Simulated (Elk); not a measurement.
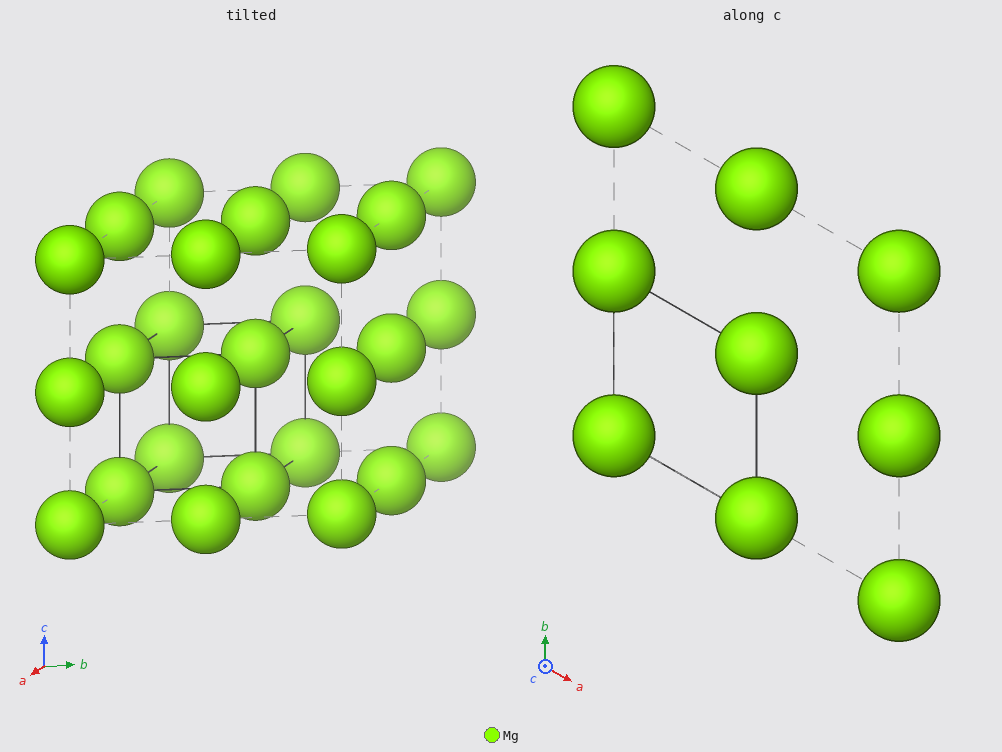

Spheres-only drawing of the structure, looking slightly off an axis and along the c axis. The solid frame is a single conventional unit cell within a 2×2×2 block. Cell: a = 3.060 Å, b = 3.060 Å, c = 3.055 Å, α = 90.00°, β = 90.00°, γ = 120.00°.

Characterise what is shown.

The element is magnesium. The atoms follow space group P6/mmm (No. 191); the Bravais lattice is primitive hexagonal. This arrangement goes by the name simple hexagonal. The cell holds one atom. Mg is linked to eight Mg at about 3.1 Å.

The initial geometry was a structure listed in the Materials Project. The cell was then strained or its atoms displaced on purpose. Elk was used for an electronic-structure calculation on it.

Time and hardware: the Elk run behind this took 6.4 s (wall time) on one thread of Intel Xeon 6975P-C (Granite Rapids). Launch command: `OMP_NUM_THREADS=1 elk`. The host was shared with other jobs.
